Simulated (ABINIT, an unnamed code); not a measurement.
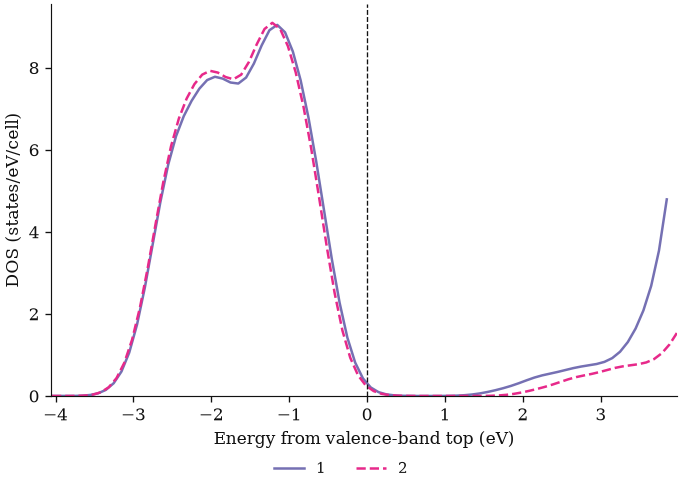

Total densities of states of La₂O₃, space group P321, 5 atoms in the cell (a = 6.370 Å, c = 3.290 Å (hexagonal axes)), by two methods on the same cell. The DOS curves are built from the levels of the k mesh with Gaussians 0.55 eV wide, which also blur the band edges; ripples of that width can come from the mesh. Each is counted from its own valence-band top.

Question: Which curve is which? The methods: LDA (ABINIT), r2SCAN (unnamed-code LAPW).

Answer: 1 is LDA (ABINIT); 2 is r2SCAN (unnamed-code LAPW). LDA (ABINIT) gives a gap of 1.49 eV and r2SCAN (unnamed-code LAPW) gives a gap of 1.96 eV.

Settings. LDA (ABINIT): JTH PAW LDA v2.0, no spin polarisation, no spin-orbit coupling, 5×5×8 k mesh, 626 eV cutoff, Fermi-Dirac smearing of 0.05 eV (ABINIT 10.8.3 (patched build)). r2SCAN (unnamed-code LAPW): all-electron LAPW, no spin polarisation, no spin-orbit coupling, 5×5×8 k mesh, Fermi-Dirac smearing of 0.05 eV (unnamed code).

Gaps are the smallest over all k points computed. The two runs differ in program as well. The cell is at −1 GPa in r2SCAN (unnamed-code LAPW) and −5 GPa in LDA (ABINIT). Spin-orbit coupling is left out, which matters for La. Semilocal functionals put the empty 4f levels of La too low. LDA, GGA and most meta-GGA functionals understate gaps. The usual form of La2O3 is the A type (P-3m1).

Wall-clock times with 5 atoms in the input: r2SCAN band structure in the unnamed code, 28 s on 4 threads of AMD EPYC 7R43 (Zen 3). The hosts were shared with other jobs. The unnamed code was a development build.
